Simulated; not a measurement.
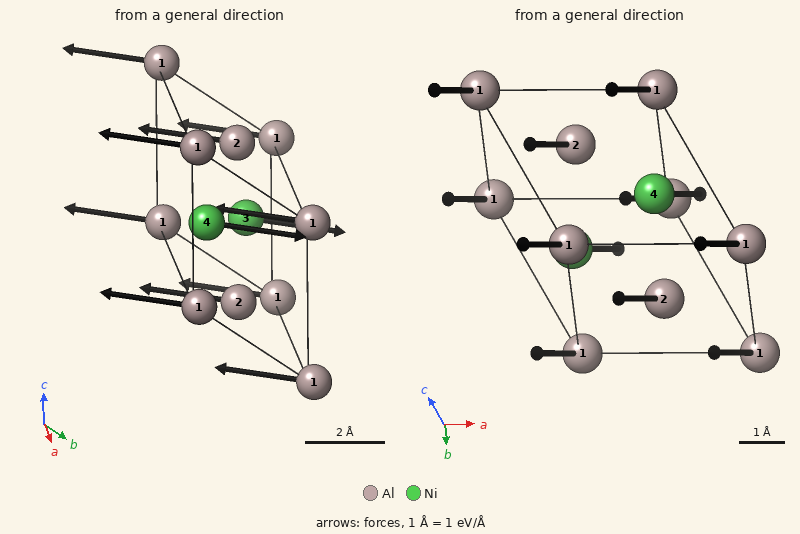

Spheres-only drawing of the structure, looking from two general directions. The edges of the simulation cell are marked. The arrows are the computed forces on the atoms.

System: AlNi. Run with DFT PBEsol, scalar-relativistic, plane waves, PAW and these settings: 420 eV cutoff, k-point mesh 12×12×12, Gaussian smearing of 0.15 eV, no spin polarisation (a spin-restricted run, not always the ground state).

Is this an equilibrium geometry?

Answer. No. The atoms still feel forces of up to about 2.1 eV/Å, far above a usual threshold of 0.01 to 0.03 eV/Å.

Which atom feels the largest force?

Answer. Al1, Al2, Ni3 and Ni4, about 2.1 eV/Å.

On average, how strongly is each element pushed?

Answer. Mean magnitudes: about Al 2.1 eV/Å, Ni 2.1 eV/Å.

The structure comes from a structure listed in the Materials Project. The cell was then strained or its atoms displaced on purpose. It was the input of a calculation with the program.

Cost: the PBEsol single point behind this (4 atoms in its input) took 41 s of wall time on one thread of Intel Xeon 6975P-C (Granite Rapids), with a peak memory of 1.2 GiB. The host was shared, and the program was a development build.
